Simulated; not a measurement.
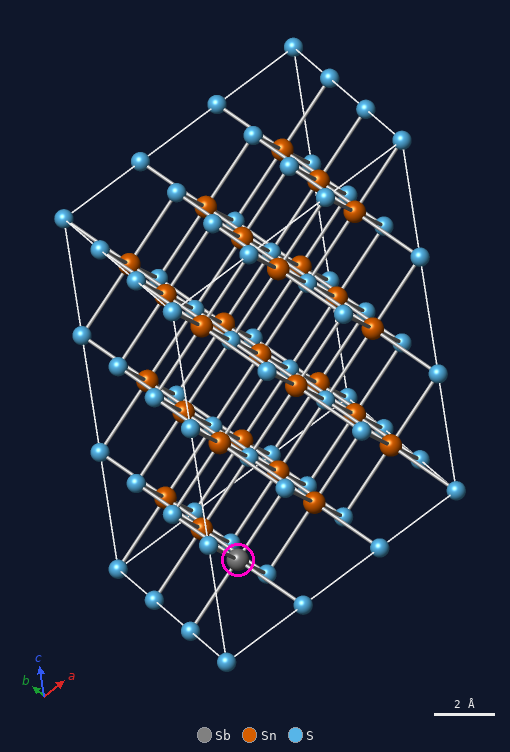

This ball-and-stick model is shown slightly off an axis. The lines enclose the simulation cell; boundary atoms appear with their images.

Pairs joined by sticks: S–Sb up to 3.17 Å, S–Sn up to 3.17 Å (cut-off distances).

The composition is Sn26SbS27.

Question: To which atoms is each Sn bonded?

Answer: Six S in an octahedral arrangement at about 2.9 Å.

Question: Identify the circled atom and its coordination.

Answer: It is the only antimony atom in the cell, bonded to six S in an octahedral arrangement at about 2.9 Å.

Question: What kind of network do the bonds form?

Answer: The bonds build a three-dimensional framework.

Its origin is a structure listed in the Materials Project, repeated into a supercell with a point defect put in. Earlier steps of the study may have refined or changed the cell and positions. A calculation with the program used it as input.

The run behind this (54 atoms in its input) took 41 s on 4 threads of Arm Neoverse V2. Launch command: `dft run input.yaml --threads 4 --pin off --max-ram 8192MiB --backend cpu --events-out ev --progress --plain --runs-dir out`. The host was shared, so the time is rough. The program was a development build.
